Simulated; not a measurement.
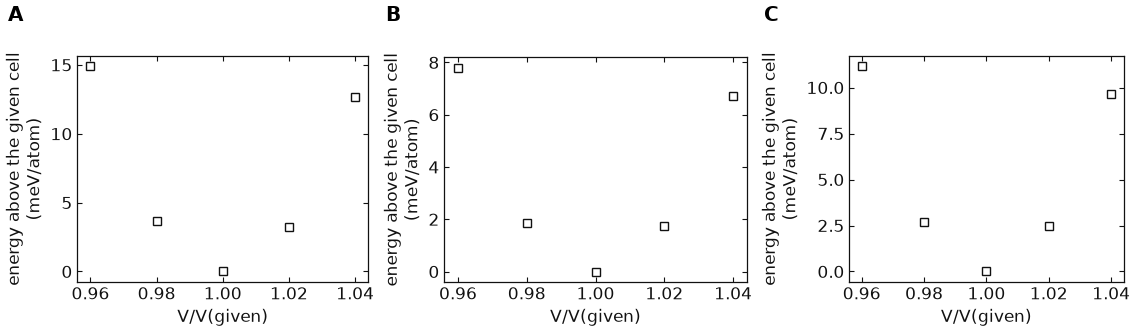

Each panel shows the energy above the given cell against V/V(given) for one of these solids: GaN, P6_3mc (No. 186), 11.5 Å³/atom; LiCu₂P₂, I4/mmm (No. 139), 13.3 Å³/atom; TaP, I4_1/amd (No. 141), 15.1 Å³/atom.

Computed with an electronic-structure code: plane-wave density functional theory, PAW datasets, Gaussian smearing 0.05 eV: equation of state, the given zero-pressure cell scaled in volume with shape and atoms relaxed. Level: revPBE with D3(BJ), no spin polarisation. The state reached is without moments.

Which panel belongs to which solid?

A is TaP (energy above the given cell from 0.00 meV/atom to 14.89 meV/atom); B is LiCu₂P₂ (energy above the given cell from 0.00 meV/atom to 7.80 meV/atom); C is GaN (energy above the given cell from 0.00 meV/atom to 11.15 meV/atom).

For TaP, limits of the calculation: no spin-orbit coupling, which matters for these elements.

Time and hardware: 15 of the runs behind this (inputs of 4 to 5 atoms) took 2.3 to 9.1 s of wall time each (median 6 s), on 4 threads of Arm Neoverse V1 or Arm Neoverse V2. The hosts were shared, and the program was a development build.
